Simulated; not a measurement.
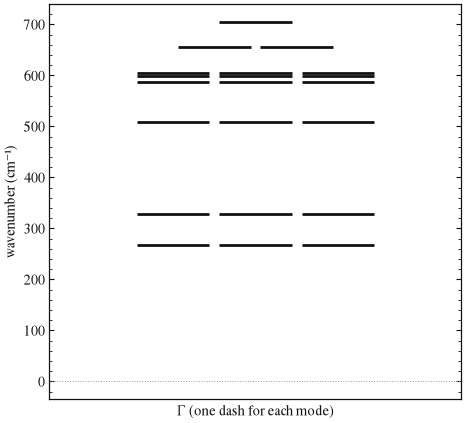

The plot gives the computed zone-centre optical phonon frequencies (the three acoustic modes are left out).

How it was computed, with an electronic-structure code: harmonic phonon frequencies at the zone centre with atoms at rest in the given cell, without the long-range term of polar modes, the three translations left out, imaginary frequencies are negative; plane waves with PAW datasets, Γ-centred k mesh. Level: PBEsol, no spin polarisation.

### For which of these solids was it computed?
A. Al₃Cu₂, P-3m1 (No. 164), 14.5 Å³/atom
B. H₆PbCBr₃N, Pm (No. 6), 17.4 Å³/atom
C. ScAl₃N₄, P-43m (No. 215), 11.4 Å³/atom

C, ScAl₃N₄: modes from 267.2 to 704.9 cm⁻¹. The others give: H₆PbCBr₃N, modes from 24.2 to 3209.4 cm⁻¹; Al₃Cu₂, modes from 125.5 to 355.1 cm⁻¹.

For Al₃Cu₂, limits of the calculation: metal sensitive to the k mesh.

For H₆PbCBr₃N, limits of the calculation: response not fully shown to be converged on the k mesh.

Time and hardware: 3 timed runs behind this (PBEsol phonon) took 2 to 21 min of wall time each, on 2 to 4 threads of Arm Neoverse V1 or Intel Xeon Platinum 8259CL (Skylake/Cascade Lake). The hosts were shared, and the program was a development build.
